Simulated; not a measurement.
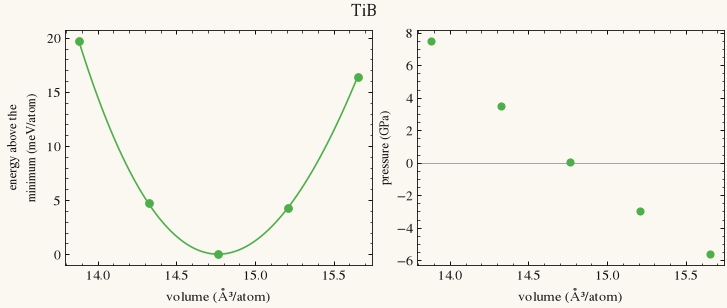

**Figure.** Energy above the minimum and pressure against volume for TiB, space group F-43m (No. 216).

A third-order Birch–Murnaghan fit gives V0 = 14.77 Å³/atom, B0 = 108 GPa and B′ = 3.6. The energy above the minimum is 19.7 meV/atom at volume 13.880 Å³/atom and 16.4 meV/atom at 15.652 Å³/atom; the lowest computed point is at volume 14.766 Å³/atom (0.0 meV/atom). The pressure falls from 7.49 GPa at volume 13.880 Å³/atom to −5.64 GPa at 15.652 Å³/atom, and changes sign near 14.77 Å³/atom. The solid is metallic at every point.

How it was computed, with an electronic-structure code: third-order Birch-Murnaghan fit to density functional energies at scaled volumes of the given relaxed cell, shape and atoms relaxed at each volume (as far as symmetry leaves them free); energies count from the fitted minimum; plane waves with PAW datasets, Γ-centred k mesh. Level: PBEsol, no spin polarisation.

```tsv
setting	value
wave cutoff	420 eV
k mesh	14×14×14
occupations	Gaussian
smearing width	0.1 eV
```

Cell as given: a = 3.470 Å, b = 3.470 Å, c = 3.470 Å, α = 60.00°, β = 60.00°, γ = 60.00°; 2 atoms.

Wall times with 2 atoms in the input, where recorded: PBEsol single point (4 runs), 2.5 to 3.7 s each; PBEsol cell relaxation, 7.1 s. They ran on one thread of Arm Neoverse V2. Each time covers all that its run computed. The hosts were shared, and the program was a development build.
